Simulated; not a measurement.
## Geometry relaxation, with input and output: Ba3H2 (part 2 of 2)

The same run, continued: Ba3H2 (slab, 5 atoms in the cell); DFT PBE+D3(BJ), scalar-relativistic, plane waves, PAW, no spin polarisation; cutoff 420 eV, 6×6×1 k-mesh, Gaussian smearing of 0.1 eV. The structure derives from an entry of the Crystallography Open Database. The input holds or restrains some coordinates. It belongs to a series of runs on one base structure; here: H2 put at a bridge Ba-Ba site.

```
WARN: The output density's exchange-correlation potential varies sharply where the density is thin. Do not read a vacuum level from v_tot or v_xc, or from such a field of the output density. On a cell that repeats whose density bears no net charge and no dipole along the vacuum's axis use v_es (v_loc + v_h of the components); under efield.dipole_correction with no amplitude use v_es + v_field, which holds any external_charges[].barrier, or the levels of the report's work_function block, which leave it out; under a non-zero efield.amplitude the vacuum is tilted and has no level; on a cell that repeats and bears such a dipole with no correction it is tilted too, and efield.dipole_correction with no amplitude gives each side of its ramp a level where efield: is served; in a cell that repeats whose density bears a net charge (total_charge, or a fill off its count) it is curved and has none; of a slab under crystal.periodic whose density bears no net charge use v_es, which has a level on each side, short of where the two are joined; of another it falls or rises all the way out and has none; of a slab beside external_charges read slab_vacuum_level instead, which it has where they leave it neutral. The grid or the basis barely resolves most such structure, and the values can differ between equally converged runs; as a rule a tighter scf.convergence.dr2_threshold does not remove it. Where the density itself ripples (under the LDA too) a higher basis.ecutwfc lessens it. The files hold the spikes' plane waves up to the density's cutoff. Files: v_tot_of_output_density and the like, and their columns of v_z.tsv (output.write_potential); v_xc_of_output_density and the like, and their columns of v_comp_z.tsv (output.write_potential_components). Measured: with its Gaussian average of σ = 0.25 Å subtracted twice, the exchange-correlation potential is over 0.1 eV at 1053 of the grid points where the equally averaged density (valence and model cores) is under 1e-3 e/Å³, and 0.890 eV at the most among them, at an averaged density of 8.9e-4 e/Å³. The input density's (outcome.potential() and, of a run that writes arrays, v_tot and v_xc) is over 0.1 eV, so measured, at 1054 points of its own thin density, 0.890 eV at the most. See output.write_potential in the manual, Limitations
SCF converged after 6 iterations
Free energy (F): -17879.824979 eV
Harris-Foulkes:  -17879.824979 eV  (|F-HF|=3.64e-8)
Internal energy: -17879.806205 eV  (E = F + TS)
E sigma→0 (E₀):  -17879.815592 eV
Entropy (-TS):   -0.018774 eV (-3.755 meV/atom)
Fermi energy:    0.541063 eV
Dipole field:    D = 0.005945 V/Å  (p = 0.018990 e·Å, saw-weighted, corrected)
Work function:   Φ+ = 2.1935 eV   Φ− = 2.3357 eV
Levels:          The Fermi level and band energies are counted from a zero that moves with the ramp; work functions are not
--- Per-component energies (eV) ---
  E_band       = -435.897246
  E_kinetic    = 524.214134
  E_local      = -7614.657699  (includes V_loc(G=0)·N_el)
  E_nonlocal   = 174.569903
  E_hartree    = 3504.900525
  E_xc         = -515.624614
  E_vxc        = -421.302781  (∫ρ·V_xc dr)
  E_paw        = -15678.559620  (= ΣΔE_a)
  E_vpaw       = -108.655227  (= ΣTr[D̂ρ^β])
  E_aug_tail   = -0.002500  (compensation charges beyond the density's cutoff)
  E_efield     = 0.000056  (sawtooth field / dipole correction)
  E_vefield    = 0.143853  (∫n·V_field dr)
  E_ewald      = 1725.753886
  E_disp       = -0.400277  (pairwise vdW)
  E_smearing   = -0.018774  (= −TS)
  E_closure    = 0.000000  (closes the sum)
  Σ components = -17879.824979   (vs F -17879.824979, Δ=0.00e0)
--- Forces (eV/Å), atoms counted from 1 ---
  atom   1  Ba    -0.00001002    -0.00658974     0.00699820
  atom   2  Ba    -0.00024306     0.00115976     0.00013318
  atom   3  Ba     0.00097088     0.00287143    -0.00466245
  atom   4  H     -0.00197270    -0.00903479     0.01080663
  atom   5  H      0.00123947     0.01158757    -0.01331533
  max |Σ_I F_I| component: 3.98e-5 eV/Å
--- Band table (eV; the first three rows and the last of 20) ---
  k-point 0: bands = ["-28.8812", "-28.8645", "-28.1067", "-14.0957", "-14.0756", "-13.9859", "-13.9858", "-13.9594", "-13.9585", "-13.3664", "-13.2087", "-13.2087", "-7.5287", "-1.8232", "-0.8020", "0.0307", "0.1977", "1.0084", "1.2054", "1.6655", "2.2257"]
  k-point 1: bands = ["-28.8801", "-28.8635", "-28.1061", "-14.1024", "-14.0713", "-14.0064", "-13.9890", "-13.9801", "-13.9567", "-13.3562", "-13.2301", "-13.2118", "-7.5206", "-1.5749", "-0.6331", "0.1334", "0.3680", "1.0268", "1.2102", "1.6503", "2.0627"]
  k-point 2: bands = ["-28.8780", "-28.8614", "-28.1048", "-14.1163", "-14.0751", "-14.0464", "-14.0355", "-13.9689", "-13.9507", "-13.3396", "-13.2704", "-13.2182", "-7.5043", "-0.9311", "-0.3148", "0.1561", "0.7118", "1.0648", "1.2409", "1.6981", "1.7398"]
  k-point 19: bands = ["-28.8734", "-28.8568", "-28.1003", "-14.0883", "-14.0880", "-14.0773", "-14.0449", "-14.0442", "-14.0368", "-13.3726", "-13.2787", "-13.2786", "-7.4683", "0.0199", "0.1058", "0.7146", "0.9801", "0.9809", "1.1760", "1.1806", "2.0265"]
--- Relaxed structure (26 steps of the walk, 26 accepted, 0 SCFs on fresh bases) ---
  F+E_penalty+E_count = -17879.82497885 eV   max|allowed force component| = 1.332e-2 eV/Å
  atoms:
    - { symbol: Ba, position: [0.49999999999999994, 0.49999999999999994, 0.3554076215] }
    - { symbol: Ba, position: [-2.5320006125281392e-5, -0.0017353003944530591, 0.4601295187259298] }
    - { symbol: Ba, position: [0.49986262721100283, 0.496820969179688, 0.5643038678947468] }
    - { symbol: H, position: [0.02356989895975603, 0.8437233283610535, 0.6940306527083469] }
    - { symbol: H, position: [0.02583182254683641, 0.7962101975435787, 0.724036248592956] }
```

**Trajectory as extended XYZ (Å, eV, eV/Å), 16 of the 26 frames kept, from step=1 to step=26**
```
5
Lattice="4.9162 0.0000 0.0000 0.0000 4.9162 0.0000 0.0000 0.0000 23.9162" Properties=species:S:1:pos:R:3:forces:R:3 step=1 energy=-17879.70689
Ba    2.4581    2.4581    8.5000    0.0018   0.0016  -0.0195
Ba    0.0000    0.0000   10.9581    0.0149  -0.0076  -0.0083
Ba    2.4581    2.4581   13.4162   -0.0440   0.0268  -0.1433
H     0.0000    2.4581   15.7562   -0.1782   0.1848  -0.0009
H     0.6636    2.1086   15.7562    0.2055  -0.2055   0.1716
5
Lattice="4.9162 0.0000 0.0000 0.0000 4.9162 0.0000 0.0000 0.0000 23.9162" Properties=species:S:1:pos:R:3:forces:R:3 step=3 energy=-17879.75107
Ba    2.4581    2.4581    8.5000   -0.0081   0.0020  -0.0318
Ba   -0.0149    0.0008   10.9487   -0.0147  -0.0009  -0.0012
Ba    2.3951    2.4722   13.3869   -0.0168   0.0023  -0.0225
H     0.1548    2.5235   15.8572    0.7451  -0.6438   0.2467
H     0.7030    1.9909   16.0733   -0.7055   0.6402  -0.1911
5
Lattice="4.9162 0.0000 0.0000 0.0000 4.9162 0.0000 0.0000 0.0000 23.9162" Properties=species:S:1:pos:R:3:forces:R:3 step=4 energy=-17879.78286
Ba    2.4581    2.4581    8.5000   -0.0111   0.0009  -0.0316
Ba   -0.0182   -0.0004   10.9495   -0.0112   0.0011   0.0075
Ba    2.3973    2.4692   13.3920    0.0004  -0.0057  -0.0144
H     0.2900    2.5416   15.9770    0.3158  -0.3515   0.1777
H     0.7343    1.9767   16.2630   -0.2957   0.3554  -0.1384
5
Lattice="4.9162 0.0000 0.0000 0.0000 4.9162 0.0000 0.0000 0.0000 23.9162" Properties=species:S:1:pos:R:3:forces:R:3 step=6 energy=-17879.80295
Ba    2.4581    2.4581    8.5000   -0.0135  -0.0040  -0.0245
Ba   -0.0197   -0.0066   10.9567    0.0040  -0.0010   0.0006
Ba    2.4180    2.4487   13.3961    0.0022  -0.0005  -0.0024
H     0.4650    2.5741   16.2802   -0.0267   0.0508  -0.0324
H     0.8530    2.0307   16.6276    0.0339  -0.0452   0.0587
5
Lattice="4.9162 0.0000 0.0000 0.0000 4.9162 0.0000 0.0000 0.0000 23.9162" Properties=species:S:1:pos:R:3:forces:R:3 step=8 energy=-17879.81110
Ba    2.4581    2.4581    8.5000   -0.0044  -0.0081  -0.0196
Ba   -0.0064   -0.0118   10.9635    0.0049  -0.0008  -0.0018
Ba    2.4485    2.4361   13.4082   -0.0006   0.0026   0.0087
H     0.5724    2.6090   16.5067    0.0748  -0.1071   0.1070
H     0.9188    2.1419   16.9946   -0.0750   0.1133  -0.0947
5
Lattice="4.9162 0.0000 0.0000 0.0000 4.9162 0.0000 0.0000 0.0000 23.9162" Properties=species:S:1:pos:R:3:forces:R:3 step=9 energy=-17879.81382
Ba    2.4581    2.4581    8.5000   -0.0015  -0.0085  -0.0168
Ba   -0.0021   -0.0124   10.9673    0.0062  -0.0008  -0.0022
Ba    2.4595    2.4341   13.4176   -0.0028   0.0038   0.0123
H     0.6221    2.6190   16.6411    0.0296  -0.0459   0.0523
H     0.9526    2.2000   17.1764   -0.0315   0.0514  -0.0460
5
Lattice="4.9162 0.0000 0.0000 0.0000 4.9162 0.0000 0.0000 0.0000 23.9162" Properties=species:S:1:pos:R:3:forces:R:3 step=11 energy=-17879.81573
Ba    2.4581    2.4581    8.5000    0.0029  -0.0056  -0.0049
Ba    0.0036   -0.0081   10.9851    0.0001   0.0001   0.0014
Ba    2.4645    2.4430   13.4606   -0.0005   0.0011   0.0039
H     0.6451    2.6566   16.8074    0.0655  -0.0666   0.1168
H     0.9855    2.3371   17.4045   -0.0684   0.0710  -0.1177
5
Lattice="4.9162 0.0000 0.0000 0.0000 4.9162 0.0000 0.0000 0.0000 23.9162" Properties=species:S:1:pos:R:3:forces:R:3 step=13 energy=-17879.81666
Ba    2.4581    2.4581    8.5000    0.0010  -0.0034   0.0007
Ba    0.0012   -0.0051   10.9941    0.0021  -0.0012  -0.0015
Ba    2.4618    2.4474   13.4733   -0.0010   0.0006  -0.0005
H     0.5966    2.6850   16.7624    0.0310  -0.0245   0.0544
H     0.9501    2.4306   17.3799   -0.0328   0.0279  -0.0529
5
Lattice="4.9162 0.0000 0.0000 0.0000 4.9162 0.0000 0.0000 0.0000 23.9162" Properties=species:S:1:pos:R:3:forces:R:3 step=14 energy=-17879.81712
Ba    2.4581    2.4581    8.5000    0.0043  -0.0049  -0.0013
Ba    0.0050   -0.0067   10.9911   -0.0063   0.0033   0.0021
Ba    2.4591    2.4497   13.4722    0.0040  -0.0022  -0.0020
H     0.5586    2.7307   16.7405    0.0342  -0.0200   0.0615
H     0.9089    2.5256   17.3781   -0.0360   0.0236  -0.0602
5
Lattice="4.9162 0.0000 0.0000 0.0000 4.9162 0.0000 0.0000 0.0000 23.9162" Properties=species:S:1:pos:R:3:forces:R:3 step=16 energy=-17879.81757
Ba    2.4581    2.4581    8.5000    0.0020  -0.0037  -0.0006
Ba    0.0024   -0.0052   10.9920   -0.0010   0.0006   0.0001
Ba    2.4605    2.4491   13.4710    0.0010   0.0000  -0.0006
H     0.5286    2.7663   16.7281    0.0228  -0.0068   0.0448
H     0.8668    2.6308   17.3897   -0.0250   0.0103  -0.0438
5
Lattice="4.9162 0.0000 0.0000 0.0000 4.9162 0.0000 0.0000 0.0000 23.9162" Properties=species:S:1:pos:R:3:forces:R:3 step=18 energy=-17879.81828
Ba    2.4581    2.4581    8.5000    0.0015  -0.0021   0.0002
Ba    0.0018   -0.0029   10.9932    0.0000  -0.0001  -0.0006
Ba    2.4607    2.4530   13.4729   -0.0001  -0.0015   0.0004
H     0.4697    2.9024   16.7399    0.0027   0.0035   0.0040
H     0.7698    2.7821   17.4210   -0.0041   0.0001  -0.0040
5
Lattice="4.9162 0.0000 0.0000 0.0000 4.9162 0.0000 0.0000 0.0000 23.9162" Properties=species:S:1:pos:R:3:forces:R:3 step=19 energy=-17879.81900
Ba    2.4581    2.4581    8.5000    0.0014  -0.0013   0.0009
Ba    0.0016   -0.0018   10.9941    0.0001  -0.0004  -0.0007
Ba    2.4606    2.4548   13.4754   -0.0003  -0.0025   0.0015
H     0.4122    3.0513   16.7513    0.0143  -0.0002   0.0345
H     0.6701    2.9313   17.4506   -0.0154   0.0043  -0.0360
5
Lattice="4.9162 0.0000 0.0000 0.0000 4.9162 0.0000 0.0000 0.0000 23.9162" Properties=species:S:1:pos:R:3:forces:R:3 step=21 energy=-17879.82026
Ba    2.4581    2.4581    8.5000    0.0011  -0.0016   0.0028
Ba    0.0014   -0.0021   10.9971    0.0008  -0.0008  -0.0006
Ba    2.4615    2.4536   13.4828   -0.0011  -0.0027   0.0028
H     0.3061    3.3763   16.7631    0.0411  -0.0324   0.1820
H     0.4648    3.2249   17.4904   -0.0410   0.0357  -0.1844
5
Lattice="4.9162 0.0000 0.0000 0.0000 4.9162 0.0000 0.0000 0.0000 23.9162" Properties=species:S:1:pos:R:3:forces:R:3 step=23 energy=-17879.82228
Ba    2.4581    2.4581    8.5000    0.0008  -0.0039   0.0049
Ba    0.0009   -0.0053   11.0008    0.0002  -0.0008   0.0003
Ba    2.4598    2.4471   13.4908   -0.0006  -0.0003  -0.0009
H     0.2420    3.6060   16.7285   -0.0066   0.0173  -0.0507
H     0.3612    3.4200   17.4477    0.0062  -0.0124   0.0465
5
Lattice="4.9162 0.0000 0.0000 0.0000 4.9162 0.0000 0.0000 0.0000 23.9162" Properties=species:S:1:pos:R:3:forces:R:3 step=24 energy=-17879.82336
Ba    2.4581    2.4581    8.5000    0.0004  -0.0053   0.0061
Ba    0.0003   -0.0071   11.0029   -0.0001  -0.0003   0.0002
Ba    2.4584    2.4440   13.4946   -0.0001   0.0011  -0.0019
H     0.1944    3.7909   16.7002   -0.0003   0.0059  -0.0165
H     0.2824    3.5775   17.4175    0.0000  -0.0014   0.0121
5
Lattice="4.9162 0.0000 0.0000 0.0000 4.9162 0.0000 0.0000 0.0000 23.9162" Properties=species:S:1:pos:R:3:forces:R:3 step=26 energy=-17879.82498
Ba    2.4581    2.4581    8.5000    0.0000  -0.0066   0.0070
Ba   -0.0001   -0.0085   11.0046   -0.0002   0.0012   0.0001
Ba    2.4574    2.4425   13.4960    0.0010   0.0029  -0.0047
H     0.1159    4.1479   16.5986   -0.0020  -0.0090   0.0108
H     0.1270    3.9143   17.3162    0.0012   0.0116  -0.0133
```

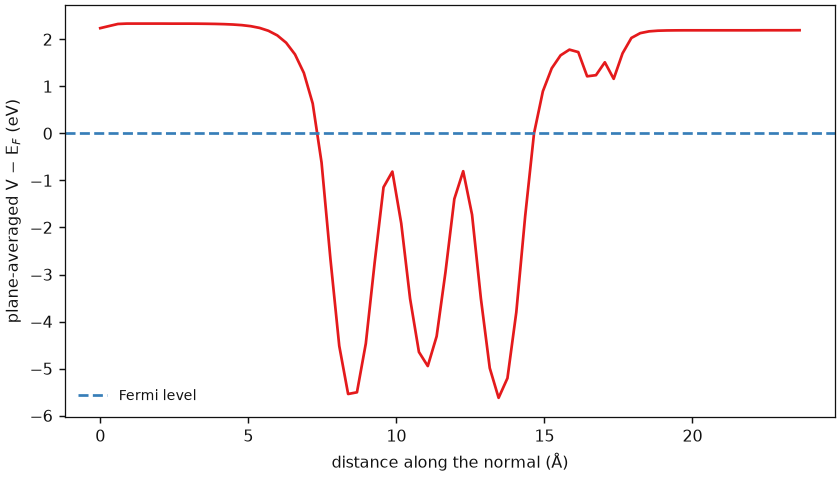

Plane average of the electrostatic potential energy of an electron across the cell, from the Fermi level. The vacuum level lies 2.19 eV above the Fermi level on the upper side and 2.34 eV on the lower.

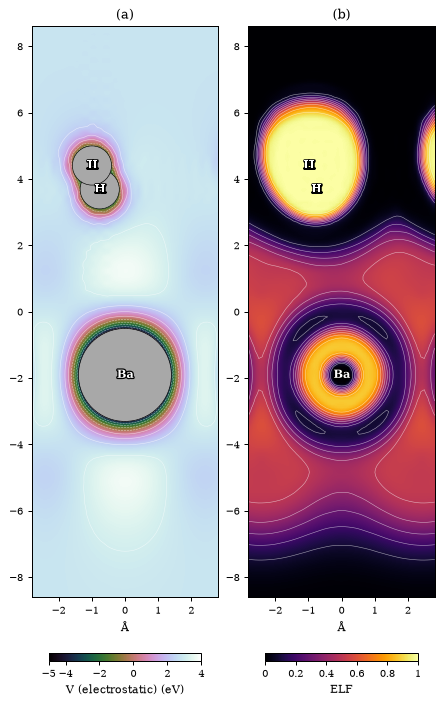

(a) electrostatic potential (local pseudopotential plus Hartree) felt by an electron; (b) electron localisation function on the (100) plane of the calculation cell, a cut from vacuum to vacuum. Grey discs, where drawn, cover atomic cores. Atoms in the plane: Ba and H. H–H (0.75 Å): the ELF peaks at about 1 between the atoms; a covalent bond by its length. The strong features right at Ba lie inside the PAW spheres (semicore, d or f shells) and say nothing about bonding. The plotted fields are those of the smooth pseudo-waves, so they aren't physical inside the PAW spheres.

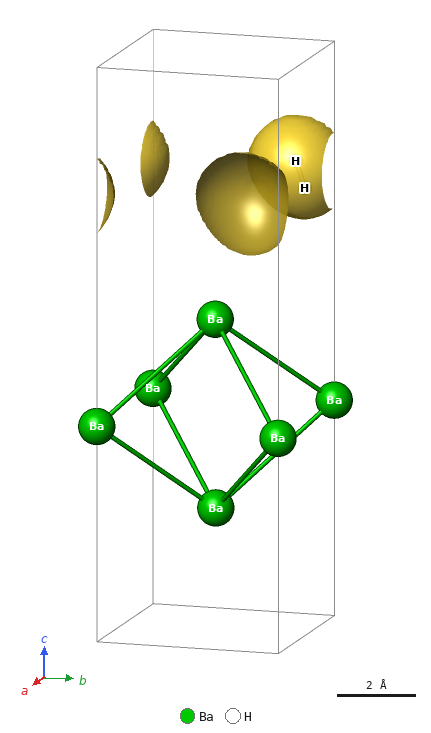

Isosurface of the electron localisation function at 0.8 (yellow), seen slightly off an axis. Only the valence region is drawn (cores and ρ < 0.01 e/Å³ removed). Sticks mark near contacts. Along the contacts the grid gives the following. Ba–Ba (4.27 Å): the ELF is about 0.10 at the midpoint; no localised pair between them.

This output came from the following input.

**Input file**
```yaml
crystal:
  lattice:
    - [4.9162006832, 0.0, 0.0]
    - [0.0, 4.9162006832, 0.0]
    - [0.0, 0.0, 23.9162006832]
  atoms:
    - { symbol: Ba, position: [0.5, 0.5, 0.3554076215] }
    - { symbol: Ba, position: [0.0, 0.0, 0.4581873386] }
    - { symbol: Ba, position: [0.5, 0.5, 0.5609670558] }
    - { symbol: H, position: [0.0, 0.5, 0.6588086834] }
    - { symbol: H, position: [0.1349839203, 0.4289160487, 0.6588086834] }
basis:
  ecutwfc: 420
kpoints:
  mp_grid: { grid: [6, 6, 1] }
hamiltonian:
  xc: pbe
  dispersion: d3bj
scf:
  occupations: { method: gaussian, width: 0.1 }
output:
  forces: true
  eigenvalues: true
  write_density: true
  write_potential: true
  elf: true
  volumetric_format: npy
relax:
  adjacent_minimum: "off"
  f_tol: 0.03
  max_steps: 70
  constraints: [{ sites: [0] }]
efield:
  axis: 3
  dipole_correction: true
  ramp_width: 0.04
```

Launched with:
```bash
dft run input.yaml --threads 1 --pin off --max-ram 2560MiB --backend cpu --events-out ev --progress --plain --runs-dir out
```

**Results in brief**

```tsv
quantity	value
outcome	converged under the restraints of the input
electrons treated	32
free energy	−17879.8250 eV
work function, top face	2.19 eV
work function, bottom face	2.34 eV
Fermi energy	0.541 eV
gap on the k-point mesh	none (metallic)
final volume	578.03 Å³
work function (upper face)	2.19 eV
largest force (length of the vector) at the end, held atoms and coordinates included	0.018 eV/Å
hardware	1 thread of Arm Neoverse V2, 256 GiB of memory available, shared host
wall time	11 min
peak memory	0.65 GiB
```

**Remarks**

The program warns: the exchange-correlation potential is rough where the density is thin.
